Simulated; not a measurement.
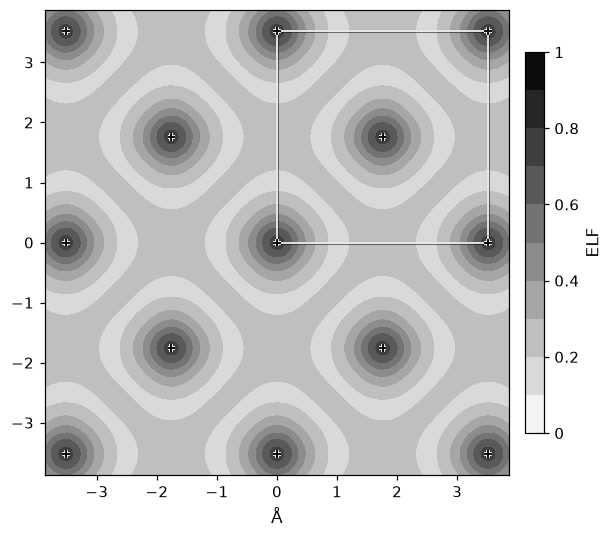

The ELF on a plane through atoms (crosses mark nuclei in the plane).

The calculation used DFT PBE, scalar-relativistic, plane waves, PAW.

Candidates:
A. CdTe, a = 6.62 Å, b = 6.62 Å, c = 6.62 Å, α = 90.00°, β = 90.00°, γ = 90.00°. Space group F-43m; a cell that goes back to a database of computed crystals (as listed there, or changed since), not necessarily the ambient phase.
B. Ni, a = 3.52 Å, b = 3.52 Å, c = 3.52 Å, α = 90.00°, β = 90.00°, γ = 90.00°. Space group Fm-3m; a cell that goes back to a database of computed crystals (as listed there, or changed since), not necessarily the ambient phase; spin-polarised.
C. Cd16Te15N (cell charge −1, with a compensating background) (cell with a defect), a = 11.46 Å, b = 11.46 Å, c = 11.46 Å, α = 109.47°, β = 109.47°, γ = 109.47°. 

**Which candidate gave the map?**

Candidate B: Ni on the (100) plane of the conventional cell, which holds Ni. Ni–Ni (2.49 Å): the ELF is about 0.25 at the midpoint (no shared electron pair shows on this line).

Wall times: PBE cell relaxation (2 runs), 12 to 60 s each; PBE relaxation (32 atoms), 11 min. They ran on 4 threads of AMD EPYC (Zen 3) or Intel Xeon at 2.7 GHz. The times give a sense of scale, and aren't a controlled comparison. The hosts were shared, so the times are rough. The program was a development build.
